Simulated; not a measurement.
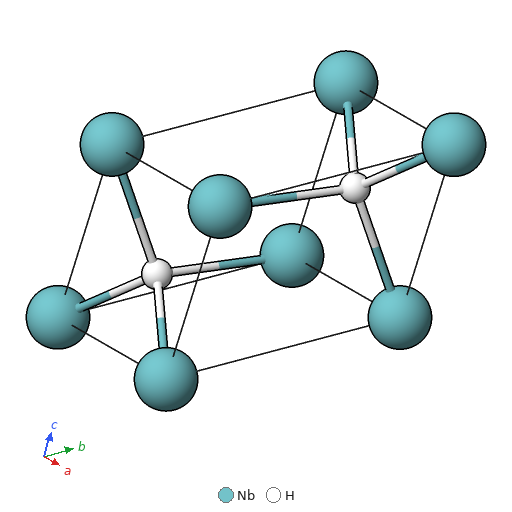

System: NbH₂, space group Fm-3m (No. 225). The picture shows the cell.

Input of the run:
```
crystal:
  lattice:
    - [0.0, 2.2589579925, 2.2589579925]
    - [2.2589579925, 0.0, 2.2589579925]
    - [2.2589579925, 2.2589579925, 0.0]
  atoms:
    - { symbol: Nb, position: [0.0, 0.0, 0.0] }
    - { symbol: H, position: [0.25, 0.25, 0.25] }
    - { symbol: H, position: [0.75, 0.75, 0.75] }
basis:
  ecutwfc: 420
  ecutrho_ratio: 4
kpoints:
  mp_grid: { grid: [14, 14, 14] }
hamiltonian:
  xc: pbesol
scf:
  occupations: { method: methfessel_paxton, width: 0.2 }
output: {}
phonons:
  supercell: [2, 2, 2]
  qpath:
    path:
      - [[0.0, 0.0, 0.0], [0.5, 0.0, 0.5], [0.625, 0.25, 0.625]]
      - [[0.375, 0.375, 0.75], [0.0, 0.0, 0.0], [0.5, 0.5, 0.5], [0.5, 0.25, 0.75], [0.5, 0.0, 0.5]]
    npoints: 6
  electrical_resistivity: { mesh: [28, 28, 28], temperatures: [50, 100, 200, 300, 500] }
  superconductivity: { mesh: [28, 28, 28], eliashberg_equations: false }
```

Run as:
```bash
dft run input.yaml --threads 8 --pin off --max-ram 15360MiB --backend cpu --events-out ev --progress --plain --runs-dir out
```

How it was computed, with an electronic-structure code: plane-wave density functional theory, PAW datasets, Methfessel-Paxton smearing 0.2 eV: Eliashberg function alpha2F from a displaced supercell, averaged over each step of the axis. Level: PBEsol, no spin polarisation.

```json
{"setting": "PAW set", "value": "soft_2"}
{"setting": "wave cutoff", "value": "420 eV"}
{"setting": "k mesh", "value": "14×14×14"}
{"setting": "supercell", "value": "(2, 2, 2)"}
{"setting": "fine mesh", "value": "28×28×28"}
```

Describe the result: the Eliashberg function α²F against phonon energy.

The strongest peak lies near 25 meV, with others near 152 and 162 meV; the spectrum ends near 170 meV.

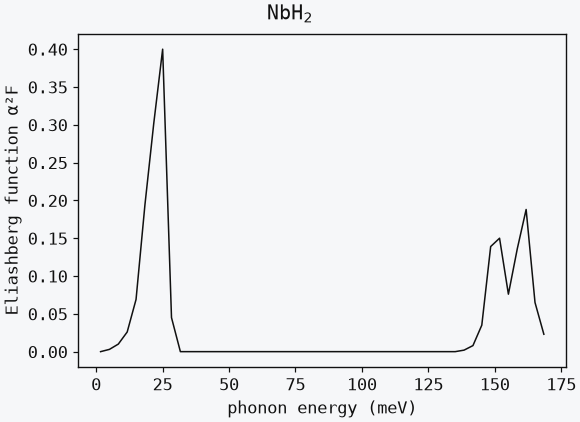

Keep in mind: not converged in the fine mesh; small supercell, couplings not converged in it.

Time and hardware: the PBEsol phonon run behind this took 68 s on 8 threads of Arm Neoverse V2, with a peak memory of 2.7 GiB. The host was shared with other jobs. The program was a development build.
